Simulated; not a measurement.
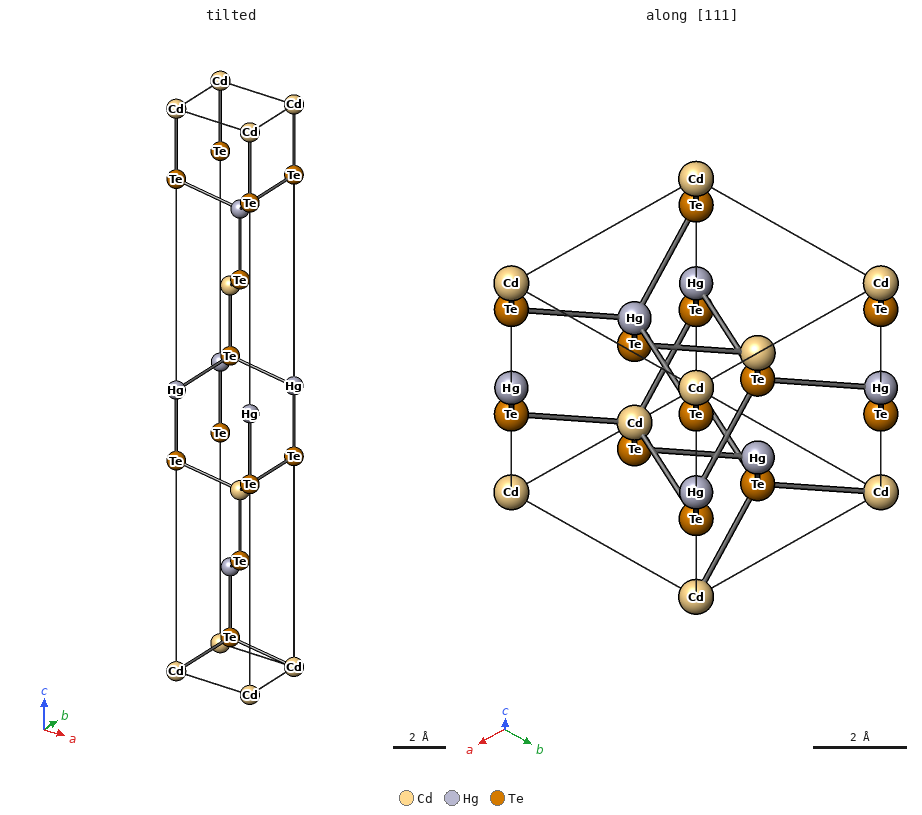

The image is a ball-and-stick drawing of a crystal, viewed slightly off an axis and along [111]. The parallelepiped is the conventional unit cell. Cell: a = 4.599 Å, b = 4.599 Å, c = 22.485 Å, α = 90.00°, β = 90.00°, γ = 120.00°.

In words:

The stoichiometry is CdHgTe2. Space group R3m (No. 160), lattice rhombohedral (trigonal R). The cell has 12 atoms, namely 3 Cd, 3 Hg, 6 Te. The coordination shell of Cd holds four Te in a tetrahedral arrangement at about 2.8 Å. The coordination shell of Hg holds four Te in a tetrahedral arrangement at about 2.8 Å. Te takes two kinds of site: 3a with three Hg and one Cd in a tetrahedral arrangement (about 2.8 Å to Hg, 2.8 Å to Cd); 3a with three Cd and one Hg in a tetrahedral arrangement (about 2.8 Å to Cd, 2.8 Å to Hg). The bonds build a three-dimensional framework.

The structure was taken from a structure listed in the Materials Project. Relaxation method: unnamed code, DFT PBEsol, scalar-relativistic, plane waves, PAW.

Run time: a run of the PBEsol cell relaxation behind this (4 atoms in its input) took 2.4 min (wall time) on 4 threads of Arm Neoverse V2, with a peak memory of 1.1 GiB. The host was shared with other jobs. The program was a development build.
